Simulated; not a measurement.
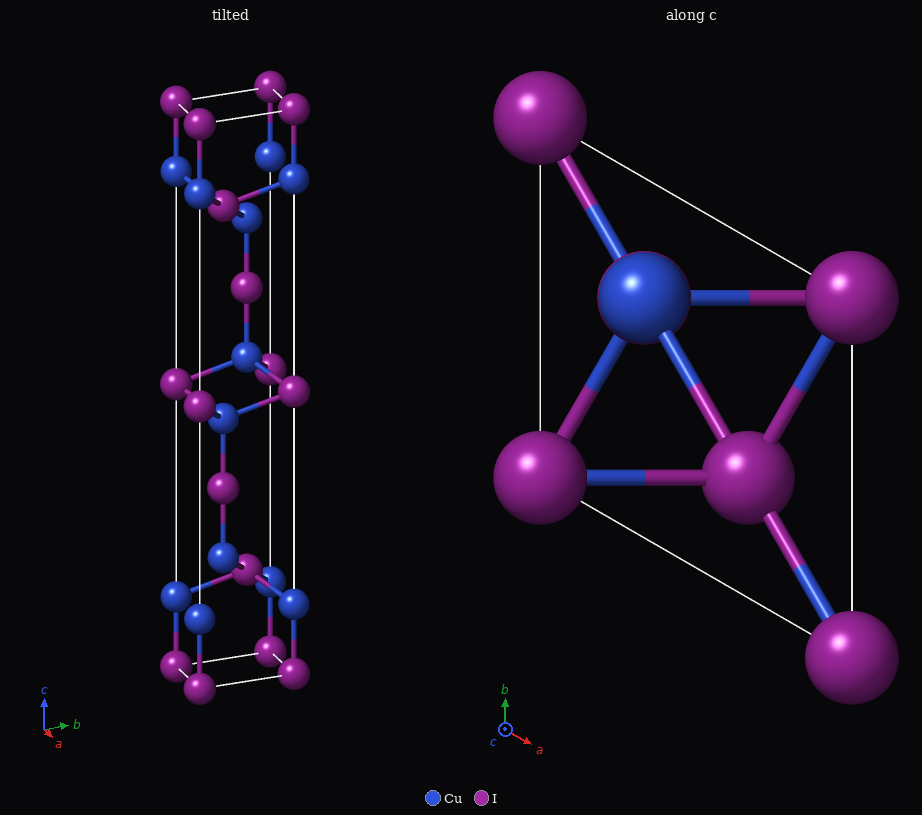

Shown here is a ball-and-stick view of the crystal, taken slightly off an axis and along the c axis. The edges of the conventional unit cell are marked. Cell: a = 4.46 Å, b = 4.46 Å, c = 20.54 Å, α = 90.00°, β = 90.00°, γ = 120.00°.

The initial geometry was a structure as deposited in the Crystallography Open Database. Earlier steps of the study may have refined or changed the cell and positions. An electronic-structure calculation with the program was run on it.

Describe the arrangement of the atoms.

The solid is CuI. Space group: R-3m (No. 166). Lattice: rhombohedral (trigonal R). One cell contains 6 Cu, 6 I, 12 atoms in all. Around each Cu lie four I in a distorted tetrahedral arrangement at about 2.5 to 2.7 Å. I takes two kinds of site: 3a with two Cu in a linear arrangement at about 2.5 Å; 3b with six Cu at about 2.7 Å. The bonds build a three-dimensional framework.

Calculation details: DFT PBE, scalar-relativistic, plane waves, PAW; an energy cutoff of 420 eV, k-points about 0.14 Å⁻¹ apart, Gaussian smearing of 0.1 eV, no spin polarisation.

Is it conducting or gapped at this level?

No gap: in this calculation bands cross the Fermi level.

What net charge does each kind of atom have (Bader)?

Cu +0.34 e; I -0.40 to -0.29 e.

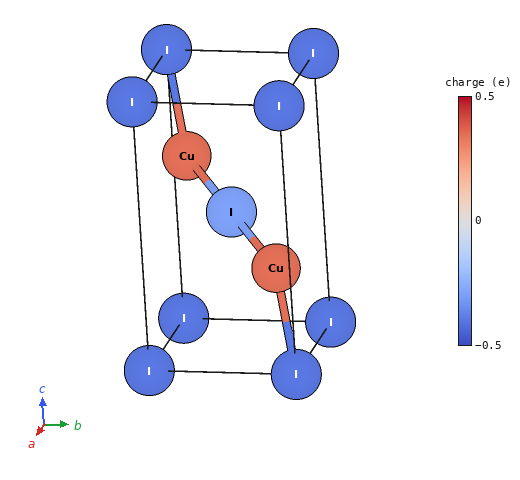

The atoms coloured by those charges. The run's cell of 4 atoms is drawn in a reduced setting, so axes and origin can differ from the first picture.

Does the calculation find this structure at rest?

Yes. All forces vanish to within 0.01 eV/Å. The pressure is 0.0 GPa, close to zero.

The PBE single point behind this (4 atoms in its input) took 4.4 min of wall time on one thread of Arm Neoverse V1. The command was `dft run input.yaml --threads 1 --pin off --max-ram 2560MiB --backend cpu --events-out ev --progress --plain --runs-dir out`. The host was shared, and the program was a development build.
